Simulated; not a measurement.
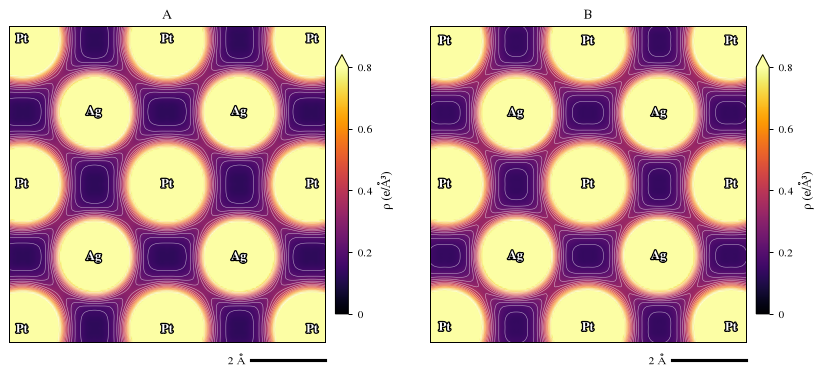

AgPt3. The valence electron density of two cells that differ in size, on the (001) plane of each (indices in the axes of the calculation cell), at one length scale and on one colour scale; one has 14.5 and the other 15.1 Å³ an atom.

Space group Pm-3m.

Method: Kohn-Sham DFT of a periodic cell, r2SCAN, built-in PAW.

Core electrons are frozen (PAW), and the valence fields are smoothed inside the atomic spheres.

The larger cell:

```yaml
crystal:
  lattice:
    - [3.92583, 0.00000, 0.00000]
    - [0.00000, 3.92583, 0.00000]
    - [0.00000, 0.00000, 3.92583]
  atoms:
    - { symbol: Pt, position: [0.50000, 0.50000, 0.00000] }
    - { symbol: Pt, position: [0.50000, 0.00000, 0.50000] }
    - { symbol: Pt, position: [0.00000, 0.50000, 0.50000] }
    - { symbol: Ag, position: [0.00000, 0.00000, 0.00000] }
```

The smaller cell: a = 3.874 Å, b = 3.874 Å, c = 3.874 Å, α = 90.00°, β = 90.00°, γ = 90.00°.

Which panel shows the smaller cell, and what does the compression change?

Answer. Panel B is the smaller cell, by 4 % in volume. From the larger cell to the smaller, Ag–Pt goes from 2.78 to 2.74 Å, and the density at its midpoint from 0.31 to 0.33 e/Å³; the pressure goes from 8 to 19 GPa.

Cost: two timed runs behind this (r2SCAN single point; inputs of 4 atoms) took 5.4 s of wall time each, on 2 threads of Arm Neoverse V1. Launch command: `dft run input.yaml --threads 2 --pin off --max-ram 5632MiB --backend cpu --events-out ev --progress --plain --runs-dir out`. The hosts were shared, and the program was a development build.
